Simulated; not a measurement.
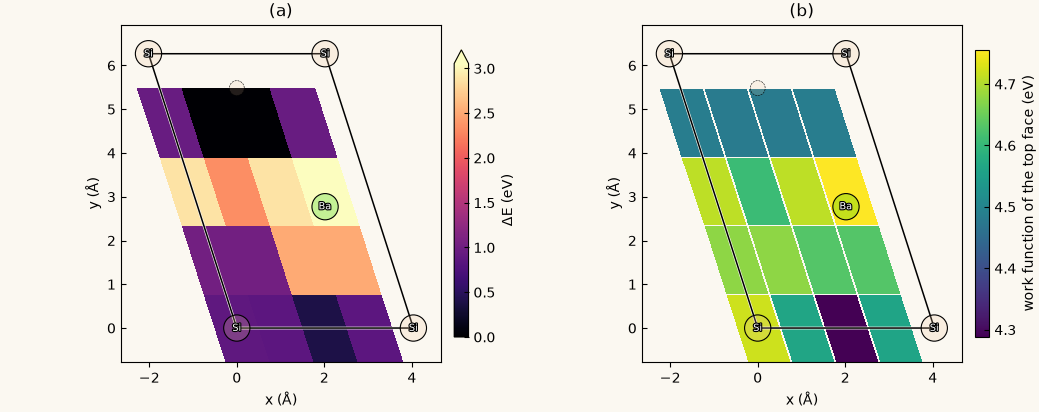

Si on a BaSi₂(101) slab cut from the P-3m1 phase (9 atoms of substrate and one adsorbate in a 1 × 1 cell). One Si atom a 1 × 1 cell is placed over a mesh of places on the rigid (1 0 1) surface, and only its height is relaxed. Places are given modulo a cell vector. The map is drawn in real space over the plane of the surface. Grid: 4 × 4 points. All energies are given in eV relative to the lowest grid point. The relaxed height changes by up to 1.3 Å between neighbouring points. With one adsorbate in each 1 × 1 cell, its nearest image is 4.0 Å away, so neighbouring adsorbates interact. These are results of an electronic-structure code, DFT PBEsol, scalar-relativistic, plane waves, PAW, not measurements.

Panel (a) is the energy and panel (b) the computed work function of the top face on the same grid.

Drawn: one coloured cell a grid point, labelled circles for the atoms of the top layer and small ones for the second layer, the outline of one cell of the plane, one colour for all values above the top of the scale.

How does the work function of the top face vary over the map, and what is it at the lowest grid point?

Answer. It runs from 4.29 eV at a bridge site between two Si atoms, (2/4, 0/4) of the cell vectors to 4.76 eV at (3/4, 2/4) of the cell vectors [nearest 1 Ba at 3.15 Å]. At the lowest grid point, (1/4, 3/4) of the cell vectors [nearest 1 Si at 2.40 Å], it is 4.48 eV.

```
place along a₂ ↓, place along a₁ →   0/4   1/4   2/4   3/4
                               3/4  4.48  4.48  4.48  4.48
                               2/4  4.71  4.61  4.71  4.76
                               1/4  4.68  4.68  4.63  4.63
                               0/4  4.72  4.56  4.29  4.56
```
